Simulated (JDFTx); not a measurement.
**Run report: SiC, geometry relaxation (part 3 of 3)**

Continued. System: SiC (P6₃mc, 4 atoms in the cell). Method: Kohn-Sham DFT of a periodic cell, PBE with D3, PseudoDojo-SR-PBE-0.5-standard, no spin polarisation (JDFTx 1.7.0 (patched build)); cutoff 1115.67 eV, 10×10×5 k-mesh, fermi-dirac of 0.05 eV. The structure derives from an entry of the Crystallography Open Database.

Geometry of the input (Å; fractional positions):
```
3.0760  0.0000  0.0000
-1.5380  2.6639  0.0000
0.0000  0.0000  5.0480
Si 0.6667  0.3333  0.5000
Si 0.3333  0.6667  0.0000
C  0.6667  0.3333  0.8850
C  0.3333  0.6667  0.3850
```

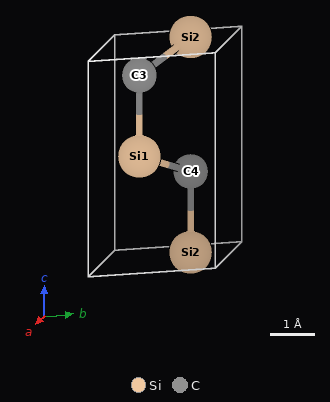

The geometry at step 4 of the log (ball-and-stick view of the cell of the calculation, seen slightly off an axis; atoms are numbered from 1 in the order of the input).

**The program's output, continued**
```
-------- Electronic minimization -----------
Will mix electronic density at each iteration.
	FillingsUpdate:  mu: +0.396540047  nElectrons: 16.000000
	FillingsUpdate:  mu: +0.396232167  nElectrons: 16.000000
SCF: Cycle:  0   F: -19.424459084055208   dF: -8.971e-07   |Residual|: 2.957e-04   |deigs|: 2.260e-06
	FillingsUpdate:  mu: +0.396222274  nElectrons: 16.000000
SCF: Cycle:  1   F: -19.424459193437698   dF: -1.094e-07   |Residual|: 1.351e-04   |deigs|: 9.798e-06
	FillingsUpdate:  mu: +0.396215262  nElectrons: 16.000000
SCF: Cycle:  2   F: -19.424459217096501   dF: -2.366e-08   |Residual|: 2.991e-05   |deigs|: 5.935e-06
	FillingsUpdate:  mu: +0.396218447  nElectrons: 16.000000
SCF: Cycle:  3   F: -19.424459220649691   dF: -3.553e-09   |Residual|: 1.714e-05   |deigs|: 1.911e-06
	FillingsUpdate:  mu: +0.396220386  nElectrons: 16.000000
SCF: Cycle:  4   F: -19.424459222014796   dF: -1.365e-09   |Residual|: 6.292e-06   |deigs|: 1.405e-06
	FillingsUpdate:  mu: +0.396219546  nElectrons: 16.000000
SCF: Cycle:  5   F: -19.424459222353651   dF: -3.389e-10   |Residual|: 4.346e-06   |deigs|: 1.037e-06
	FillingsUpdate:  mu: +0.396219774  nElectrons: 16.000000
SCF: Cycle:  6   F: -19.424459222504485   dF: -1.508e-10   |Residual|: 1.091e-06   |deigs|: 2.363e-06
SCF: Converged (|Delta E|<1.000000e-09 for 2 iters).

Setting wave functions to eigenvectors of Hamiltonian

Computing DFT-D3 correction:
# coordination-number Si 6.023 6.023
# coordination-number C 4.061 4.061
# diagonal-C6 Si 149.77 149.77
# diagonal-C6 C 18.28 18.28
EvdW_6 =   -0.011200
EvdW_8 =   -0.009989
# Lattice vectors:
R =
[      5.82543     -2.91271            0  ]
[  -1.2565e-13      5.04497            0  ]
[            0            0      9.55615  ]
unit cell volume = 280.846

# Strain tensor in Cartesian coordinates:
[   0.00217276 -2.17994e-14            0  ]
[ -2.16161e-14   0.00217276            0  ]
[            0            0   0.00176207  ]

# Stress tensor in Cartesian coordinates [Eh/a0^3]:
[  6.41117e-07            0            0  ]
[            0  6.41117e-07            0  ]
[            0            0  1.08914e-06  ]

# Ionic positions in lattice coordinates:
ion Si   0.666666666666667   0.333333333333333   0.504505700249327 1
ion Si   0.333333333333333   0.666666666666667   0.004505700249327 1
ion C   0.666666666666667   0.333333333333333   0.880494299750673 1
ion C   0.333333333333333   0.666666666666667   0.380494299750673 1

# Forces in Cartesian coordinates:
force Si  -0.000000000000000   0.000000000000000   0.000160071605014 1
force Si   0.000000000000000  -0.000000000000000   0.000160071605014 1
force C  -0.000000000000000   0.000000000000000  -0.000160112960106 1
force C   0.000000000000000  -0.000000000000000  -0.000160112960106 1

# Energy components:
   Eewald =      -20.8616365596667741
       EH =        2.3720470374416549
     Eloc =       -6.7791758523242773
      Enl =        0.5199483241098938
     EvdW =       -0.0211893630540592
      Exc =       -7.5522932896517228
 Exc_core =        1.1364990100300585
       KE =       11.7613414706107768
-------------------------------------
     Etot =      -19.4244592225044492
       TS =        0.0000000000000366
-------------------------------------
        F =      -19.4244592225044848

LatticeMinimize: Iter:   5  F: -19.424459222504485  |grad|_K:  3.259e-04  alpha:  1.000e+00  linmin:  1.557e-02

#--- Lowdin population analysis ---
# oxidation-state Si +1.101 +1.101
# oxidation-state C -1.027 -1.027

Computing DFT-D3 correction:
# coordination-number Si 6.023 6.023
# coordination-number C 4.061 4.061
# diagonal-C6 Si 149.77 149.77
# diagonal-C6 C 18.28 18.28
EvdW_6 =   -0.011200
EvdW_8 =   -0.009989

-------- Electronic minimization -----------
Will mix electronic density at each iteration.
	FillingsUpdate:  mu: +0.396219774  nElectrons: 16.000000
	FillingsUpdate:  mu: +0.396211000  nElectrons: 16.000000
SCF: Cycle:  0   F: -19.424459325637983   dF: -1.073e-07   |Residual|: 5.277e-05   |deigs|: 1.468e-06
	FillingsUpdate:  mu: +0.396210070  nElectrons: 16.000000
SCF: Cycle:  1   F: -19.424459345374373   dF: -1.974e-08   |Residual|: 3.875e-05   |deigs|: 9.845e-07
	FillingsUpdate:  mu: +0.396208419  nElectrons: 16.000000
SCF: Cycle:  2   F: -19.424459347791544   dF: -2.417e-09   |Residual|: 1.106e-05   |deigs|: 9.499e-07
	FillingsUpdate:  mu: +0.396208245  nElectrons: 16.000000
SCF: Cycle:  3   F: -19.424459348265639   dF: -4.741e-10   |Residual|: 2.774e-06   |deigs|: 4.837e-07
	FillingsUpdate:  mu: +0.396208295  nElectrons: 16.000000
SCF: Cycle:  4   F: -19.424459348395626   dF: -1.300e-10   |Residual|: 2.113e-06   |deigs|: 4.051e-07
SCF: Converged (|Delta E|<1.000000e-09 for 2 iters).

Setting wave functions to eigenvectors of Hamiltonian

Computing DFT-D3 correction:
# coordination-number Si 6.023 6.023
# coordination-number C 4.061 4.061
# diagonal-C6 Si 149.77 149.77
# diagonal-C6 C 18.28 18.28
EvdW_6 =   -0.011200
EvdW_8 =   -0.009989
# Lattice vectors:
R =
[      5.82506     -2.91253            0  ]
[ -1.21968e-13      5.04465            0  ]
[            0            0      9.55707  ]
unit cell volume = 280.838

# Strain tensor in Cartesian coordinates:
[    0.0021094 -2.11605e-14            0  ]
[ -2.09827e-14    0.0021094            0  ]
[            0            0   0.00185869  ]

# Stress tensor in Cartesian coordinates [Eh/a0^3]:
[ -1.25047e-07            0            0  ]
[            0 -1.25047e-07            0  ]
[            0            0  1.92757e-06  ]

# Ionic positions in lattice coordinates:
ion Si   0.666666666666667   0.333333333333333   0.504542830236578 1
ion Si   0.333333333333333   0.666666666666667   0.004542830236578 1
ion C   0.666666666666667   0.333333333333333   0.880457169763422 1
ion C   0.333333333333333   0.666666666666667   0.380457169763422 1

# Forces in Cartesian coordinates:
force Si   0.000000000000000  -0.000000000000000   0.000060735446287 1
force Si  -0.000000000000000  -0.000000000000000   0.000060735446287 1
force C   0.000000000000000   0.000000000000000  -0.000057660521051 1
force C   0.000000000000000   0.000000000000000  -0.000057660521051 1

# Energy components:
   Eewald =      -20.8619137355131379
       EH =        2.3719518500615271
     Eloc =       -6.7788792356777661
      Enl =        0.5199570163856231
     EvdW =       -0.0211896848653369
      Exc =       -7.5523270357661580
 Exc_core =        1.1364990103245090
       KE =       11.7614424666551596
-------------------------------------
     Etot =      -19.4244593483955867
       TS =        0.0000000000000377
-------------------------------------
        F =      -19.4244593483956258

LatticeMinimize: Iter:   6  F: -19.424459348395626  |grad|_K:  1.447e-04  alpha:  1.000e+00  linmin: -6.814e-02

#--- Lowdin population analysis ---
# oxidation-state Si +1.101 +1.101
# oxidation-state C -1.027 -1.027

Computing DFT-D3 correction:
# coordination-number Si 6.023 6.023
# coordination-number C 4.061 4.061
# diagonal-C6 Si 149.77 149.77
# diagonal-C6 C 18.28 18.28
EvdW_6 =   -0.011201
EvdW_8 =   -0.009989

-------- Electronic minimization -----------
Will mix electronic density at each iteration.
	FillingsUpdate:  mu: +0.396208295  nElectrons: 16.000000
	FillingsUpdate:  mu: +0.396218370  nElectrons: 16.000000
SCF: Cycle:  0   F: -19.424459364044882   dF: -1.803e-08   |Residual|: 3.116e-05   |deigs|: 3.715e-07
	FillingsUpdate:  mu: +0.396219156  nElectrons: 16.000000
SCF: Cycle:  1   F: -19.424459372186664   dF: -8.142e-09   |Residual|: 2.620e-05   |deigs|: 9.605e-07
	FillingsUpdate:  mu: +0.396219926  nElectrons: 16.000000
SCF: Cycle:  2   F: -19.424459373159017   dF: -9.724e-10   |Residual|: 1.321e-05   |deigs|: 6.986e-07
	FillingsUpdate:  mu: +0.396220491  nElectrons: 16.000000
SCF: Cycle:  3   F: -19.424459373402108   dF: -2.431e-10   |Residual|: 2.449e-06   |deigs|: 5.501e-07
SCF: Converged (|Delta E|<1.000000e-09 for 2 iters).

Setting wave functions to eigenvectors of Hamiltonian

Computing DFT-D3 correction:
# coordination-number Si 6.023 6.023
# coordination-number C 4.061 4.061
# diagonal-C6 Si 149.77 149.77
# diagonal-C6 C 18.28 18.28
EvdW_6 =   -0.011201
EvdW_8 =   -0.009989
# Lattice vectors:
R =
[        5.825      -2.9125            0  ]
[ -1.21356e-13       5.0446            0  ]
[            0            0       9.5569  ]
unit cell volume = 280.827

# Strain tensor in Cartesian coordinates:
[   0.00209887 -2.11487e-14            0  ]
[ -2.08773e-14   0.00209887            0  ]
[            0            0   0.00184072  ]

# Stress tensor in Cartesian coordinates [Eh/a0^3]:
[ -1.62867e-07            0            0  ]
[            0 -1.62867e-07            0  ]
[            0            0   1.1082e-06  ]

# Ionic positions in lattice coordinates:
ion Si   0.666666666666667   0.333333333333333   0.504559682645927 1
ion Si   0.333333333333333   0.666666666666667   0.004559682645927 1
ion C   0.666666666666667   0.333333333333333   0.880440317354073 1
ion C   0.333333333333333   0.666666666666667   0.380440317354073 1

# Forces in Cartesian coordinates:
force Si  -0.000000000000000   0.000000000000000  -0.000001198781165 1
force Si   0.000000000000000  -0.000000000000000  -0.000001198781165 1
force C   0.000000000000000   0.000000000000000  -0.000000178825028 1
force C   0.000000000000000   0.000000000000000  -0.000000178825028 1

# Energy components:
   Eewald =      -20.8622064232588293
       EH =        2.3719037034739565
     Eloc =       -6.7786439316868101
      Enl =        0.5199495217697608
     EvdW =       -0.0211903829506041
      Exc =       -7.5523812952109584
 Exc_core =        1.1364990112322013
       KE =       11.7616104232292145
-------------------------------------
     Etot =      -19.4244593734020690
       TS =        0.0000000000000381
-------------------------------------
        F =      -19.4244593734021080

LatticeMinimize: Iter:   7  F: -19.424459373402108  |grad|_K:  4.865e-05  alpha:  1.000e+00  linmin: -4.182e-02
LatticeMinimize: Converged (|Delta F|<1.000000e-06 for 2 iters).

#--- Lowdin population analysis ---
# oxidation-state Si +1.101 +1.101
# oxidation-state C -1.027 -1.027

Dumping 'run.eigStats' ...
	eMin: -0.218822 at state 0 ( [ +0.000000 +0.000000 +0.000000 ] spin 0 )
	HOMO: +0.351685 at state 0 ( [ +0.000000 +0.000000 +0.000000 ] spin 0 )
	mu  : +0.396220
	LUMO: +0.441795 at state 39 ( [ +0.300000 +0.300000 +0.000000 ] spin 0 )
	eMax: +0.754337 at state 17 ( [ +0.000000 +0.500000 +0.400000 ] spin 0 )
	HOMO-LUMO gap: +0.090110
	Optical gap  : +0.145812 at state 15 ( [ +0.000000 +0.500000 +0.000000 ] spin 0 )
Done!
```

**Trajectory as extended XYZ (Å, eV, eV/Å), 8 frames, from step=0 to step=7**
```
4
Lattice="3.0760 0.0000 0.0000 -1.5380 2.6639 0.0000 0.0000 0.0000 5.0480" Properties=species:S:1:pos:R:3:forces:R:3 step=0 energy=-528.52933
Si    1.5380    0.8880    2.5240    0.0000   0.0000   0.7541
Si    0.0000    1.7759    0.0000    0.0000   0.0000   0.7541
C     1.5380    0.8880    4.4675    0.0000   0.0000  -0.7541
C     0.0000    1.7759    1.9435    0.0000   0.0000  -0.7541
4
Lattice="3.0782 -0.0000 0.0000 -1.5391 2.6658 0.0000 0.0000 0.0000 5.0460" Properties=species:S:1:pos:R:3:forces:R:3 step=1 energy=-528.55012
Si    1.5391    0.8886    2.5308    0.0000   0.0000   0.5084
Si    0.0000    1.7772    0.0078    0.0000   0.0000   0.5084
C     1.5391    0.8886    4.4579    0.0000   0.0000  -0.5083
C     0.0000    1.7772    1.9349    0.0000   0.0000  -0.5083
4
Lattice="3.0824 -0.0000 0.0000 -1.5412 2.6694 0.0000 0.0000 0.0000 5.0467" Properties=species:S:1:pos:R:3:forces:R:3 step=2 energy=-528.56616
Si    1.5412    0.8898    2.5462    0.0000   0.0000  -0.0153
Si    0.0000    1.7796    0.0229    0.0000   0.0000  -0.0153
C     1.5412    0.8898    4.4435    0.0000   0.0000   0.0154
C     0.0000    1.7796    1.9201    0.0000   0.0000   0.0154
4
Lattice="3.0826 -0.0000 0.0000 -1.5413 2.6696 0.0000 0.0000 0.0000 5.0501" Properties=species:S:1:pos:R:3:forces:R:3 step=3 energy=-528.56634
Si    1.5413    0.8899    2.5475    0.0000   0.0000   0.0060
Si    0.0000    1.7797    0.0225    0.0000   0.0000   0.0060
C     1.5413    0.8899    4.4469    0.0000   0.0000  -0.0060
C     0.0000    1.7797    1.9218    0.0000   0.0000  -0.0060
4
Lattice="3.0827 -0.0000 0.0000 -1.5414 2.6697 0.0000 0.0000 0.0000 5.0534" Properties=species:S:1:pos:R:3:forces:R:3 step=4 energy=-528.56643
Si    1.5414    0.8899    2.5493    0.0000   0.0000   0.0073
Si    0.0000    1.7798    0.0226    0.0000   0.0000   0.0073
C     1.5414    0.8899    4.4497    0.0000   0.0000  -0.0073
C     0.0000    1.7798    1.9230    0.0000   0.0000  -0.0073
4
Lattice="3.0827 -0.0000 0.0000 -1.5413 2.6697 0.0000 0.0000 0.0000 5.0569" Properties=species:S:1:pos:R:3:forces:R:3 step=5 energy=-528.56646
Si    1.5413    0.8899    2.5512    0.0000   0.0000   0.0082
Si    0.0000    1.7798    0.0228    0.0000   0.0000   0.0082
C     1.5413    0.8899    4.4526    0.0000   0.0000  -0.0082
C     0.0000    1.7798    1.9241    0.0000   0.0000  -0.0082
4
Lattice="3.0825 -0.0000 0.0000 -1.5412 2.6695 0.0000 0.0000 0.0000 5.0574" Properties=species:S:1:pos:R:3:forces:R:3 step=6 energy=-528.56647
Si    1.5412    0.8898    2.5517    0.0000   0.0000   0.0031
Si    0.0000    1.7797    0.0230    0.0000   0.0000   0.0031
C     1.5412    0.8898    4.4528    0.0000   0.0000  -0.0030
C     0.0000    1.7797    1.9241    0.0000   0.0000  -0.0030
4
Lattice="3.0825 -0.0000 0.0000 -1.5412 2.6695 0.0000 0.0000 0.0000 5.0573" Properties=species:S:1:pos:R:3:forces:R:3 step=7 energy=-528.56647
Si    1.5412    0.8898    2.5517    0.0000   0.0000  -0.0001
Si    0.0000    1.7797    0.0231    0.0000   0.0000  -0.0001
C     1.5412    0.8898    4.4526    0.0000   0.0000   0.0000
C     0.0000    1.7797    1.9240    0.0000   0.0000   0.0000
```

**Results in brief**

```tsv
quantity	value
outcome	converged
space group (tolerance 0.01 Å)	P6₃mc (186)
electrons treated	16
free energy	−528.5665 eV
gap on the k-point mesh	2.45 eV
pressure	−0.01 GPa
final volume	41.61 Å³
largest force (length of the vector) at the end	under 0.001 eV/Å
final cell	a = 3.082 Å, b = 3.082 Å, c = 5.057 Å, α = 90.00°, β = 90.00°, γ = 120.00°
hardware	1 thread of Arm Neoverse V1, 24 GiB of memory available, shared host
```
